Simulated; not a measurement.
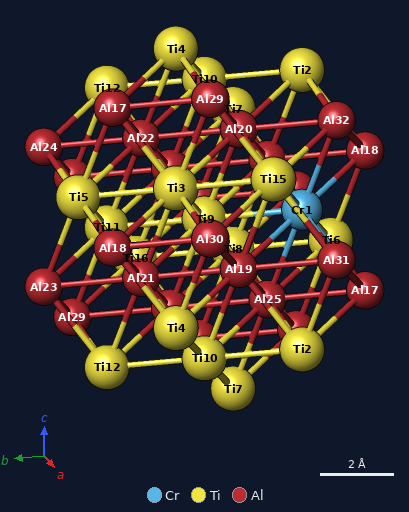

Starting structure of a defect cell of composition Ti$_{15}$Al$_{16}$Cr. Style: ball-and-stick. Shown: the atoms within 5.0 Å of the atom that moves most (axes of the conventional cell (2 times the calculation's cell)), from a free direction. Lengths and directions refer to the drawn axes.

Case: Cr on a Ti site (d), charge +0, atoms relaxed at the host's cell.

Computed with an electronic-structure code, DFT PBE, scalar-relativistic, plane waves, PAW.

Input
```yaml
crystal:
  lattice:
    - [0.0, 0.0, 8.1565484279]
    - [-5.6432814774, 5.6432814774, 4.078274214]
    - [-5.6432814774, -5.6432814774, 4.078274214]
  atoms:
    - { symbol: Cr, position: [0.625, 0.75, 0.5], spin: 3.0 }
    - { symbol: Ti, position: [0.125, 0.75, 0.5] }
    - { symbol: Ti, position: [0.375, 0.25, 0.5] }
    - { symbol: Ti, position: [0.875, 0.25, 0.5] }
    - { symbol: Ti, position: [0.375, 0.5, 0.25] }
    - { symbol: Ti, position: [0.875, 0.5, 0.25] }
    - { symbol: Ti, position: [0.375, 0.75, 0.0] }
    - { symbol: Ti, position: [0.875, 0.75, 0.0] }
    - { symbol: Ti, position: [0.625, 0.0, 0.25] }
    - { symbol: Ti, position: [0.125, 0.0, 0.25] }
    - { symbol: Ti, position: [0.625, 0.25, 0.0] }
    - { symbol: Ti, position: [0.125, 0.25, 0.0] }
    - { symbol: Ti, position: [0.625, 0.5, 0.75] }
    - { symbol: Ti, position: [0.125, 0.5, 0.75] }
    - { symbol: Ti, position: [0.375, 0.0, 0.75] }
    - { symbol: Ti, position: [0.875, 0.0, 0.75] }
    - { symbol: Al, position: [0.5, 0.5, 0.5] }
    - { symbol: Al, position: [0.0, 0.5, 0.5] }
    - { symbol: Al, position: [0.25, 0.0, 0.5] }
    - { symbol: Al, position: [0.75, 0.0, 0.5] }
    - { symbol: Al, position: [0.25, 0.25, 0.25] }
    - { symbol: Al, position: [0.75, 0.25, 0.25] }
    - { symbol: Al, position: [0.25, 0.5, 0.0] }
    - { symbol: Al, position: [0.75, 0.5, 0.0] }
    - { symbol: Al, position: [0.5, 0.75, 0.25] }
    - { symbol: Al, position: [0.0, 0.75, 0.25] }
    - { symbol: Al, position: [0.5, 0.0, 1.0] }
    - { symbol: Al, position: [0.0, 0.0, 1.0] }
    - { symbol: Al, position: [0.5, 0.25, 0.75] }
    - { symbol: Al, position: [0.0, 0.25, 0.75] }
    - { symbol: Al, position: [0.25, 0.75, 0.75] }
    - { symbol: Al, position: [0.75, 0.75, 0.75] }
basis:
  ecutwfc: 420
  xc_grid: 2
kpoints:
  mp_grid: { grid: [4, 4, 4], shift: [0.0, 0.0, 0.0] }
hamiltonian:
  xc: pbe
scf:
  occupations: { method: gaussian, width: 0.1 }
output:
  forces: true
  stress: false
  eigenvalues: true
  populations: true
  write_density: true
  write_potential: true
  elf: true
  volumetric_format: npy
magnetization:
  spin_polarized: true
relax:
  adjacent_minimum: "off"
  f_tol: 0.025
  max_steps: 45
```

Command:
```bash
dft run input.yaml --threads 4 --pin off --max-ram 10240MiB --backend cpu --events-out ev --progress --plain --runs-dir out
```

Q: Predict the outcome.

A: The largest moves, 0.067 Å, are those of Ti6, Ti9, Ti13 and Ti15. Ti9 goes along −b. Largest moves by element: Ti 0.067 Å, Al 0.035 Å. Cr stays in place. The lattice vectors keep their values. Among the contacts that change: Ti9–Ti11 2.822 → 2.888 Å, Cr1–Ti15 2.822 → 2.755 Å, Ti15–Al19 2.853 → 2.807 Å, Al17–Al25 2.822 → 2.780 Å. After 2 accepted moves (3 points after the start) the energy has fallen by 0.102 eV per cell of the calculation. Largest force component: 0.44 eV/Å at the start, 0.004 eV/Å at the end. 1 step only repeated the SCF at the same geometry. The program noted that the starting moments weren't kept. Cost: 9.9 min on 4 threads of Arm Neoverse V1, with other jobs on the host, peak memory 3 GiB.

The end point in the same view:

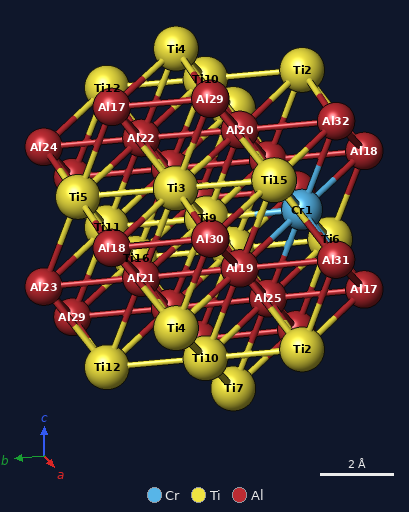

Limits of the set-up: the periodic images lie only 8.2 Å apart, so the values are limited by the cell's size.
